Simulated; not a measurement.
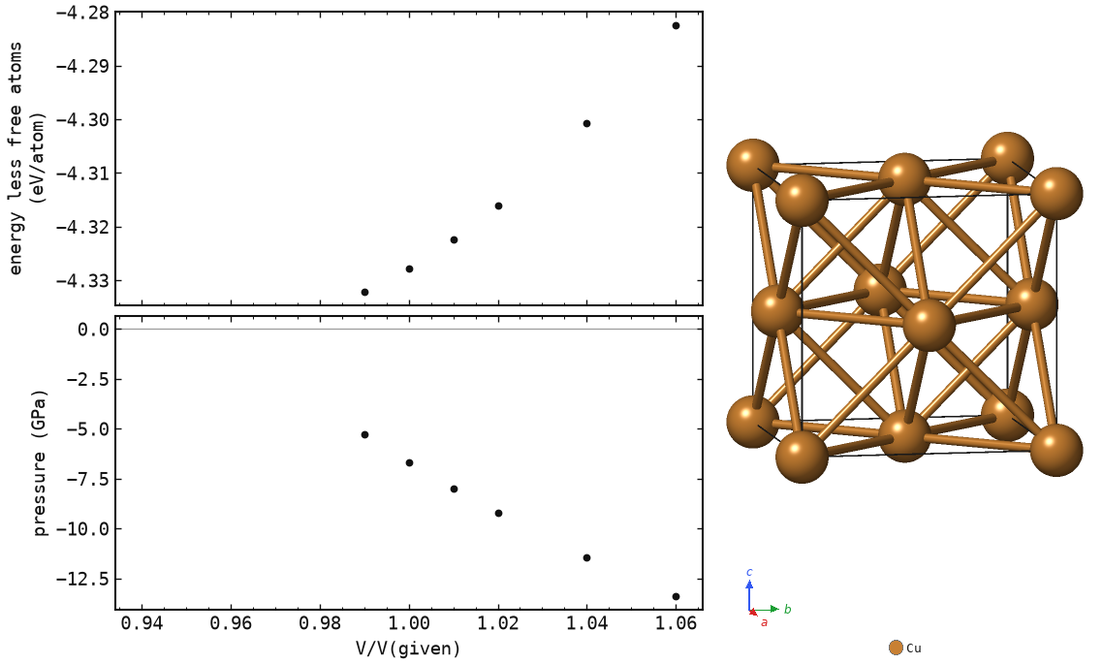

The plot gives the computed energy less free atoms and pressure against V/V(given) for Cu, space group Fm-3m (No. 225). The conventional cell is drawn beside the plot.

The given structure:
```yaml
crystal:
  lattice:
    - [0.00000, 1.80750, 1.80750]
    - [1.80750, 0.00000, 1.80750]
    - [1.80750, 1.80750, 0.00000]
  atoms:
    - { symbol: Cu, position: [0.00000, 0.00000, 0.00000] }
```

How it was computed, with an electronic-structure code: periodic Kohn-Sham DFT of a crystal at fixed atoms, scaled to the stated factor times the given cell; pressure positive in compression, energy less spherical unpolarised free atoms. Level: PBEsol.

method all-electron LAPW; relativity scalar; k mesh 17×17×17; occupations Fermi–Dirac; smearing width 0.03 eV; basis error target 0.25 (meV/atom); nucleus Gaussian.

V(given) is 11.81 Å³/atom.

The points at V/V(given) 0.94, 0.96 and 0.98 are left out of the plot. What values does the calculation give there?

```tsv
V/V(given)	energy less free atoms (eV/atom)	pressure (GPa)
0.94	-4.3370	3.1
0.96	-4.3388	-0.6
0.98	-4.3356	-3.8
```

Cost: 8 timed runs behind this took 13 to 19 s of wall time each (median 14 s), on one thread of Arm Neoverse V2. Launch command: `dft run input.yaml --threads 1 --pin off --max-ram 3072MiB --backend cpu --events-out ev --progress --plain --runs-dir out`. The hosts were shared, so the times are rough. The program was a development build.
